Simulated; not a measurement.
**Ti$_{18}$C: nudged elastic band (part 1 of 3)**

The run: nudged elastic band of Ti$_{18}$C (defect cell, 19 atoms in the cell). Method and program: DFT PBE, scalar-relativistic, plane waves, PAW, no spin polarisation.

The structure derives from a Materials Project entry. It belongs to a series of runs on one base structure; here: climbing-image band for the jump of C by 0.85 A. Figures and captions count atoms from 1; the log counts them from 0 in places.

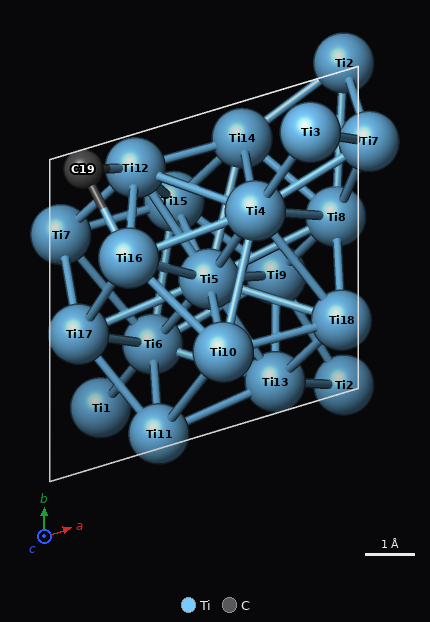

Fig. 1: The structure as given in the input (ball-and-stick view of the cell of the calculation, along the c axis; atoms are numbered from 1 in the order of the input).

Input file
```yaml
crystal:
  lattice:
    - [-2.2897681512, 3.9659947755, -5.6643452928]
    - [4.5795363024, 0.0, -5.6643452928]
    - [-2.2897681512, -3.9659947755, -5.6643452928]
  atoms:
    - { symbol: Ti, position: [0.1647392478, 0.1813628603, 0.1412484642] }
    - { symbol: Ti, position: [-0.0464925337, 0.0239073257, 0.0422430714] }
    - { symbol: Ti, position: [0.8449164509, 0.8401939693, 0.8217288558] }
    - { symbol: Ti, position: [0.6667245387, 0.6478218201, 0.6777543055] }
    - { symbol: Ti, position: [0.5155062026, 0.480175618, 0.5050525884] }
    - { symbol: Ti, position: [0.3332754613, 0.3299541418, 0.327546795] }
    - { symbol: Ti, position: [0.0356765916, 0.7567135659, 0.422196997] }
    - { symbol: Ti, position: [0.9277003505, 0.5546604424, 0.2567638557] }
    - { symbol: Ti, position: [0.7347065962, 0.4295717163, 0.082194618] }
    - { symbol: Ti, position: [0.5623152063, 0.2395292822, 0.9156179263] }
    - { symbol: Ti, position: [0.353546074, 0.0458655635, 0.7510487403] }
    - { symbol: Ti, position: [0.2768772484, 0.8945293887, 0.4948365842] }
    - { symbol: Ti, position: [0.7307968936, 0.0989836031, 0.4336672733] }
    - { symbol: Ti, position: [0.6237641077, 0.8851242208, 0.2436796766] }
    - { symbol: Ti, position: [0.4029187139, 0.7533791915, 0.1171688233] }
    - { symbol: Ti, position: [0.2557761256, 0.6198452084, 0.9048401203] }
    - { symbol: Ti, position: [0.0931043434, 0.4308205307, 0.7478747971] }
    - { symbol: Ti, position: [0.9461221277, 0.2274625854, 0.6001898141] }
    - { symbol: C, position: [0.1084324597, 0.9382368469, 0.7783192465] }
basis:
  ecutwfc: 420
  xc_grid: 2
kpoints:
  mp_grid: { grid: [4, 4, 4], shift: [0.5, 0.5, 0.5] }
hamiltonian:
  xc: pbe
scf:
  occupations: { method: gaussian, width: 0.1 }
output:
  forces: true
neb:
  images: 5
  f_tol: 0.05
  max_iterations: 70
  order_check: false
  final_atoms:
    - { symbol: Ti, position: [0.1555790279, 0.1855115133, 0.1666087947] }
    - { symbol: Ti, position: [0.0116044776, -0.0068606359, -0.0115831176] }
    - { symbol: Ti, position: [0.791090262, 0.8094260076, 0.879825867] }
    - { symbol: Ti, position: [0.6920848691, 0.6519704731, 0.6685940856] }
    - { symbol: Ti, position: [0.5057865384, 0.5033791915, 0.500057872] }
    - { symbol: Ti, position: [0.3282807449, 0.3531577153, 0.3178271307] }
    - { symbol: Ti, position: [0.082284593, 0.7874677698, 0.4797872593] }
    - { symbol: Ti, position: [0.917715407, 0.5938040511, 0.271018127] }
    - { symbol: Ti, position: [0.7511387153, 0.403761617, 0.0986267371] }
    - { symbol: Ti, position: [0.5765694777, 0.2786728909, 0.9056329828] }
    - { symbol: Ti, position: [0.4111363363, 0.0766197675, 0.7976567418] }
    - { symbol: Ti, position: [0.3384967491, 0.9388039446, 0.556456085] }
    - { symbol: Ti, position: [0.71616451, 0.0799541418, 0.4304146195] }
    - { symbol: Ti, position: [0.5896536568, 0.9482091125, 0.2095692256] }
    - { symbol: Ti, position: [0.3996660601, 0.7343497302, 0.1025364397] }
    - { symbol: Ti, position: [0.2331435192, 0.6058707479, 0.8872112057] }
    - { symbol: Ti, position: [0.0854585362, 0.4025128026, 0.7402289899] }
    - { symbol: Ti, position: [0.928493213, 0.2134881249, 0.5775572077] }
    - { symbol: C, position: [0.0550140869, 0.8950964864, 0.7249008736] }
```

Machine: 4 threads of Arm Neoverse V1, 24 GiB of memory available, shared host.

Launched with:
```bash
dft run input.yaml --threads 4 --pin off --max-ram 8192MiB --backend cpu --events-out ev --progress --plain --runs-dir out
```

The program's output
```
Warning: neb: disabling space-group detection — the band's intermediate images generally break the endpoint symmetry, so no spatial operation reduces the k-mesh or symmetrises the density, except that a semilocal band can use its path's symmetry ahead of convergence; time reversal is kept, so that k and −k are solved as one point where they differ and the mesh holds both, and exact exchange and, on two spinor components, a DFT+U term hold to it where the run has them: on two components no moment then forms, and a state that bears one, which a typed moment (crystal.atoms[].spin; refused beside efield: under a hybrid functional) reaches, can lie lower, under hf by electronvolts; crystal.symmetry.detect: false (a key that needs symmetry detection or time reversal refuses this as the deck is read) with time_reversal: false beside it drops time reversal too
Engine: dft, aarch64-unknown-linux-gnu
Pseudopotentials: kind: paw
Pseudopotential: Ti, paw, valence charge 12, recommended cutoff 420 eV (normal), Ti.paw
Pseudopotential: C, paw, valence charge 4, recommended cutoff 420 eV (normal), C.paw
Functional definition: PBE
  parameter kappa = 0.804
  parameter beta = 0.06672455060314922
  exchange = pbe_x(kappa = kappa, mu = beta*pi^2/3)
  correlation = pbe_c(beta = beta)
parallel-image band execution: 4 concurrent image workers
NEB image 0
Crystal: 19 atoms, lattice volume = 308.635 Å³
Basis set: ecut = 420 eV, 6025 PW (Γ), exchange–correlation on 100×100×100 points (8 copies of the dense FFT grid, shifted against one another)
Bands: 132, of which v1, the nominal top of the filled ones, is band 110 counted from 1 (109 counted from 0)
Symmetry: 1 space group operations
k-points: 32 of 64 (time reversal used)
Non-local potential: Ti, projectors of the file, l = 0: 3, l = 1: 2, l = 2: 3, l = 3: 1
Non-local potential: C, projectors of the file, l = 0: 2, l = 1: 2, l = 2: 1
PAW form: soft (Blöchl's): semilocal exchange-correlation on the pseudo side does not see the compensation charge
PAW one-centre angular grid: Ti, 590 points (default); XC on 64 Gauss nodes
PAW one-centre angular grid: C, 110 points (default); XC on 64 Gauss nodes
Initial density: superposition of atomic densities (neutral atoms: chi_scale 0, normalization atom), corrected by the library's trained network
Initial wavefunctions: pseudopotential atomic-orbital guess
Functional: x = pbe(κ = 0.804, μ = 0.2195149727645171), c = pbe(β = 0.06672455060314922)
SCF iter   1: F=—  HF=-45245.013690 eV  |F-HF|=—  |Δ(HF+E_count)|=         —  Δρ=9.12e-3  dr2=6.09e-1  ethr=1.77e-3  ⟨swp⟩=7.7  Hψ=17884  notcnv=0
preconditioner: auto → Kerker (q_TF=auto, 2.579 Å⁻¹)  [metal: Δε(μ)=0.008 eV  Ē_g=2.732 eV  σ=0.100 eV  W_gap=0.04  n_scr=88 (ndim 8)  ℏωp=18.4 eV  f_vac=0.000  D(μ)=21.38/eV (n_scr^D=228)]
SCF iter   2: F=—  HF=-45244.970381 eV  |F-HF|=—  |Δ(HF+E_count)|=   4.33e-2  Δρ=4.11e-3  dr2=1.18e-1  ethr=2.77e-4  ⟨swp⟩=1.0  Hψ=4864  notcnv=0  defer=1
SCF iter   3: F=—  HF=-45244.958531 eV  |F-HF|=—  |Δ(HF+E_count)|=   1.18e-2  Δρ=1.07e-3  dr2=5.24e-3  ethr=5.34e-5  ⟨swp⟩=2.0  Hψ=4678  notcnv=0  defer=1
SCF iter   4: F=—  HF=-45244.957757 eV  |F-HF|=—  |Δ(HF+E_count)|=   7.74e-4  Δρ=4.17e-4  dr2=6.91e-4  ethr=2.38e-6  ⟨swp⟩=2.0  Hψ=5186  notcnv=0  defer=1
SCF iter   5: F=—  HF=-45244.957645 eV  |F-HF|=—  |Δ(HF+E_count)|=   1.13e-4  Δρ=9.53e-5  dr2=3.14e-5  ethr=3.14e-7  ⟨swp⟩=2.0  Hψ=5178  notcnv=0  defer=1
SCF iter   6: F=—  HF=-45244.957526 eV  |F-HF|=—  |Δ(HF+E_count)|=   1.19e-4  Δρ=3.15e-5  dr2=4.22e-6  ethr=1.43e-8  ⟨swp⟩=2.0  Hψ=5452  notcnv=0  defer=13
SCF iter   7: F=—  HF=-45244.957525 eV  |F-HF|=—  |Δ(HF+E_count)|=   4.64e-7  Δρ=1.10e-5  dr2=4.94e-7  ethr=1.92e-9  ⟨swp⟩=2.0  Hψ=5198  notcnv=0  defer=13
SCF iter   8: F=-45244.957525 eV  HF=-45244.957525 eV  |F-HF|=5.70e-8  |Δ(HF+E_count)|=   4.33e-8  Δρ=3.75e-6  dr2=6.76e-8  ethr=4.55e-11  ⟨swp⟩=4.0  Hψ=12711  notcnv=0
SCF 1 converged in 8 iterations: F = -45244.957525 eV  dr2 = 6.76e-8
  greatest PAW one-centre occupation: 0.999 electrons in one spin orbital (limit 2), on the Ti atom at site 5 (counted from 0), in its partial waves of l = 0
NSCF: frozen V_eff on 32 k-points
NEB image 6
SCF iter   1: F=—  HF=-45245.013684 eV  |F-HF|=—  |Δ(HF+E_count)|=         —  Δρ=9.12e-3  dr2=6.09e-1  ethr=1.77e-3  ⟨swp⟩=7.8  Hψ=17913  notcnv=0
SCF iter   2: F=—  HF=-45244.970384 eV  |F-HF|=—  |Δ(HF+E_count)|=   4.33e-2  Δρ=4.11e-3  dr2=1.17e-1  ethr=2.77e-4  ⟨swp⟩=1.0  Hψ=4864  notcnv=0
SCF iter   3: F=—  HF=-45244.958535 eV  |F-HF|=—  |Δ(HF+E_count)|=   1.18e-2  Δρ=1.07e-3  dr2=5.23e-3  ethr=5.34e-5  ⟨swp⟩=2.0  Hψ=4671  notcnv=0
SCF iter   4: F=—  HF=-45244.957753 eV  |F-HF|=—  |Δ(HF+E_count)|=   7.81e-4  Δρ=4.16e-4  dr2=6.89e-4  ethr=2.38e-6  ⟨swp⟩=2.0  Hψ=5187  notcnv=0
SCF iter   5: F=—  HF=-45244.957642 eV  |F-HF|=—  |Δ(HF+E_count)|=   1.11e-4  Δρ=9.51e-5  dr2=3.13e-5  ethr=3.13e-7  ⟨swp⟩=2.0  Hψ=5179  notcnv=0
SCF iter   6: F=—  HF=-45244.957526 eV  |F-HF|=—  |Δ(HF+E_count)|=   1.16e-4  Δρ=3.16e-5  dr2=4.26e-6  ethr=1.42e-8  ⟨swp⟩=2.0  Hψ=5453  notcnv=0  defer=13
SCF iter   7: F=—  HF=-45244.957525 eV  |F-HF|=—  |Δ(HF+E_count)|=   4.68e-7  Δρ=1.10e-5  dr2=4.99e-7  ethr=1.94e-9  ⟨swp⟩=2.0  Hψ=5200  notcnv=0  defer=13
SCF iter   8: F=-45244.957525 eV  HF=-45244.957525 eV  |F-HF|=5.71e-8  |Δ(HF+E_count)|=   4.36e-8  Δρ=3.75e-6  dr2=6.79e-8  ethr=4.55e-11  ⟨swp⟩=4.0  Hψ=12713  notcnv=0
SCF 2 converged in 8 iterations: F = -45244.957525 eV  dr2 = 6.79e-8
[... from here on the iterations of each SCF are left out, up to the last one ...]
NSCF: frozen V_eff on 32 k-points
NEB end point (image 0): max|allowed force component| = 1.248e-2 eV/Å (the criterion of neb.relax_end_points is 1.000e-2)
NEB end point (image 6): max|allowed force component| = 1.248e-2 eV/Å (the criterion of neb.relax_end_points is 1.000e-2)
NEB image 1
preconditioner: auto → Kerker (q_TF=auto, 2.579 Å⁻¹)  [metal: Δε(μ)=0.007 eV  Ē_g=2.742 eV  σ=0.100 eV  W_gap=0.04  n_scr=88 (ndim 8)  ℏωp=18.4 eV  f_vac=0.000  D(μ)=19.67/eV (n_scr^D=210)]
SCF 3 converged in 8 iterations: F = -45244.708415 eV  dr2 = 3.43e-8
NEB image 2
preconditioner: auto → Kerker (q_TF=auto, 2.579 Å⁻¹)  [metal: Δε(μ)=0.003 eV  Ē_g=2.753 eV  σ=0.100 eV  W_gap=0.01  n_scr=88 (ndim 8)  ℏωp=18.4 eV  f_vac=0.000  D(μ)=19.96/eV (n_scr^D=210)]
SCF 4 converged in 8 iterations: F = -45244.267910 eV  dr2 = 1.91e-8
NEB image 3
preconditioner: auto → Kerker (q_TF=auto, 2.579 Å⁻¹)  [metal: Δε(μ)=0.013 eV  Ē_g=2.760 eV  σ=0.100 eV  W_gap=0.07  n_scr=88 (ndim 8)  ℏωp=18.4 eV  f_vac=0.000  D(μ)=19.87/eV (n_scr^D=210)]
SCF 5 converged in 8 iterations: F = -45244.051939 eV  dr2 = 2.48e-8
NEB image 4
SCF 6 converged in 8 iterations: F = -45244.267910 eV  dr2 = 1.91e-8
NEB image 5
preconditioner: auto → Kerker (q_TF=auto, 2.579 Å⁻¹)  [metal: Δε(μ)=0.008 eV  Ē_g=2.742 eV  σ=0.100 eV  W_gap=0.04  n_scr=88 (ndim 8)  ℏωp=18.4 eV  f_vac=0.000  D(μ)=19.67/eV (n_scr^D=210)]
SCF 7 converged in 8 iterations: F = -45244.708415 eV  dr2 = 3.10e-8
NEB iter   1: max|band force component| = 3.267e0 eV/Å  barrier→ = 0.9056 eV  barrier← = 0.9056 eV  Δτ_max = 0.1553 Å  (56 SCF iters)
NEB image 1
Initial density: handed on by an earlier stage of this run
Initial wavefunctions: those handed on with the density
preconditioner: auto → Kerker (q_TF=auto, 2.579 Å⁻¹)  [metal: Δε(μ)=0.003 eV  Ē_g=2.712 eV  σ=0.100 eV  W_gap=0.02  n_scr=88 (ndim 8)  ℏωp=18.4 eV  f_vac=0.000  D(μ)=20.51/eV (n_scr^D=210)]
SCF 8 converged in 8 iterations: F = -45244.816941 eV  dr2 = 1.75e-8
NEB image 2
preconditioner: auto → Kerker (q_TF=auto, 2.579 Å⁻¹)  [metal: Δε(μ)=0.013 eV  Ē_g=2.711 eV  σ=0.100 eV  W_gap=0.07  n_scr=88 (ndim 8)  ℏωp=18.4 eV  f_vac=0.000  D(μ)=21.22/eV (n_scr^D=216)]
SCF 9 converged in 8 iterations: F = -45244.487287 eV  dr2 = 4.16e-8
NEB image 3
preconditioner: auto → Kerker (q_TF=auto, 2.579 Å⁻¹)  [metal: Δε(μ)=0.003 eV  Ē_g=2.713 eV  σ=0.100 eV  W_gap=0.02  n_scr=88 (ndim 8)  ℏωp=18.4 eV  f_vac=0.000  D(μ)=20.39/eV (n_scr^D=210)]
SCF 10 converged in 9 iterations: F = -45244.321791 eV  dr2 = 7.81e-9
NEB image 4
SCF 11 converged in 8 iterations: F = -45244.487287 eV  dr2 = 4.15e-8
NEB image 5
SCF 12 converged in 8 iterations: F = -45244.816941 eV  dr2 = 1.76e-8
NEB iter   2: max|band force component| = 1.363e0 eV/Å  barrier→ = 0.6357 eV  barrier← = 0.6357 eV  Δτ_max = 0.0801 Å  (41 SCF iters)
[... from here on the SCF iterations and repeated set-up lines of each step are left out, up to the last step ...]
NEB image 1
SCF 13 converged in 8 iterations: F = -45244.873343 eV  dr2 = 1.17e-8
NEB image 2
SCF 14 converged in 8 iterations: F = -45244.579524 eV  dr2 = 1.84e-8
NEB image 3
SCF 15 converged in 8 iterations: F = -45244.408401 eV  dr2 = 1.99e-8
NEB image 4
SCF 16 converged in 8 iterations: F = -45244.579524 eV  dr2 = 1.84e-8
NEB image 5
SCF 17 converged in 8 iterations: F = -45244.873343 eV  dr2 = 1.18e-8
NEB iter   3: max|band force component| = 5.311e-1 eV/Å  barrier→ = 0.5491 eV  barrier← = 0.5491 eV  Δτ_max = 0.0486 Å  (40 SCF iters)
NEB image 1
SCF 18 converged in 7 iterations: F = -45244.891430 eV  dr2 = 3.78e-8
NEB image 2
SCF 19 converged in 7 iterations: F = -45244.605777 eV  dr2 = 3.68e-8
NEB image 3
SCF 20 converged in 7 iterations: F = -45244.427165 eV  dr2 = 2.91e-8
NEB image 4
SCF 21 converged in 7 iterations: F = -45244.605777 eV  dr2 = 3.67e-8
NEB image 5
SCF 22 converged in 7 iterations: F = -45244.891430 eV  dr2 = 3.78e-8
NEB iter   4: max|band force component| = 1.471e-1 eV/Å  barrier→ = 0.5304 eV  barrier← = 0.5304 eV  CI = image 3  Δτ_max = 0.0111 Å  (35 SCF iters)
NEB image 1
SCF 23 converged in 6 iterations: F = -45244.894340 eV  dr2 = 6.69e-8
NEB image 2
SCF 24 converged in 6 iterations: F = -45244.609240 eV  dr2 = 7.29e-8
NEB image 3
SCF 25 converged in 6 iterations: F = -45244.430073 eV  dr2 = 6.35e-8
NEB image 4
SCF 26 converged in 6 iterations: F = -45244.609240 eV  dr2 = 7.25e-8
NEB image 5
SCF 27 converged in 6 iterations: F = -45244.894340 eV  dr2 = 6.72e-8
NEB iter   5: max|band force component| = 8.983e-2 eV/Å  barrier→ = 0.5275 eV  barrier← = 0.5275 eV  CI = image 3  Δτ_max = 0.0117 Å  (30 SCF iters)
NEB image 1
preconditioner: auto → Kerker (q_TF=auto, 2.579 Å⁻¹)  [metal: Δε(μ)=0.001 eV  Ē_g=2.716 eV  σ=0.100 eV  W_gap=0.01  n_scr=88 (ndim 8)  ℏωp=18.4 eV  f_vac=0.000  D(μ)=19.84/eV (n_scr^D=210)]
SCF 28 converged in 6 iterations: F = -45244.896204 eV  dr2 = 2.58e-8
```

The PBE path search behind this (19 atoms in its input) took 35 min of wall time on 4 threads of Arm Neoverse V1. The machine was shared with other jobs. The program was a development build.
